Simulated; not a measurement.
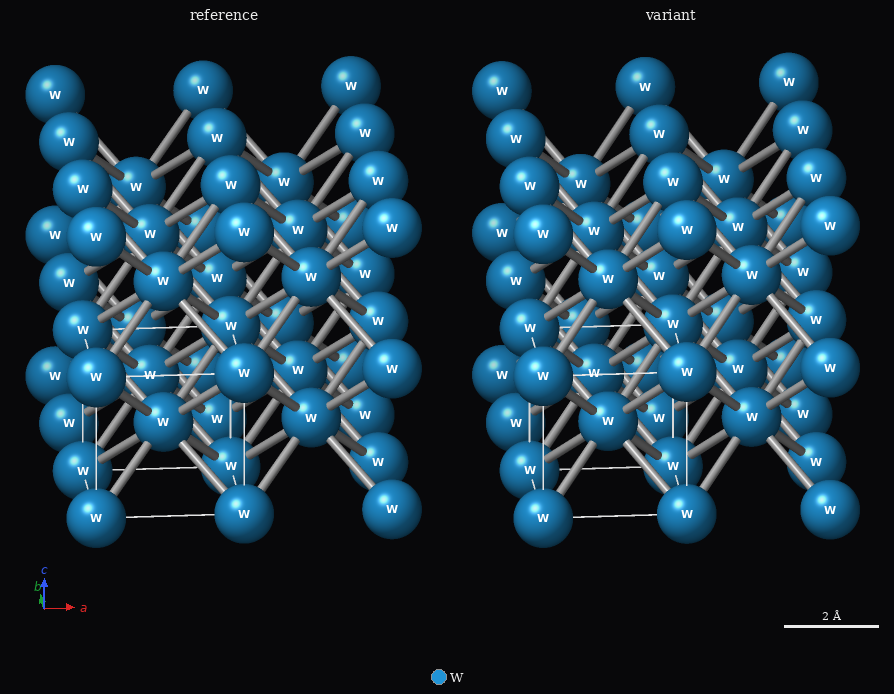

Left: crystalline W (set up in Im-3m). Right: the same structure after one change, at the same scale. A ball-and-stick model of the cell of the calculation, repeated 2 × 3 × 2 with one cell outlined, seen from a free direction.

Method: DFT PBE, scalar-relativistic, plane waves, PAW. Set-up: plane-wave cutoff 420 eV; k-point mesh 16 × 16 × 16; occupations gaussian; smearing width 0.1 eV; no spin polarisation.

Which change leads from the left to the right?

Answer. Uniaxial strain along a, −3.0 %, is applied. The b and c axes and the atoms are relaxed.

What does the change do?

Answer. Energy change: +17.7 meV per atom. Pressure: 0.0 GPa before, 4.2 GPa after. The principal stresses (compression positive) are 12.7 GPa along a and none across it. It is metallic before and after. Cell: a 3.184 → 3.088 Å (−3.0 %), b = c 3.184 → 3.212 Å (+0.9 %). Volume −1.3 %. The atoms keep their places relative to the cell (all moves are under 0.005 Å). Some distances before and after: W–W 2.757 → 2.746 Å. The space group (tolerance 0.01 Å) goes from Im-3m (No. 229) to I4/mmm (No. 139).

Wall times with 2 atoms in the input, where recorded: PBE single point, 2 s; PBE cell relaxation, 28 s. They ran on one thread of Intel Xeon 6975P-C (Granite Rapids). This isn't a like-for-like benchmark. The hosts were shared, and the program was a development build.
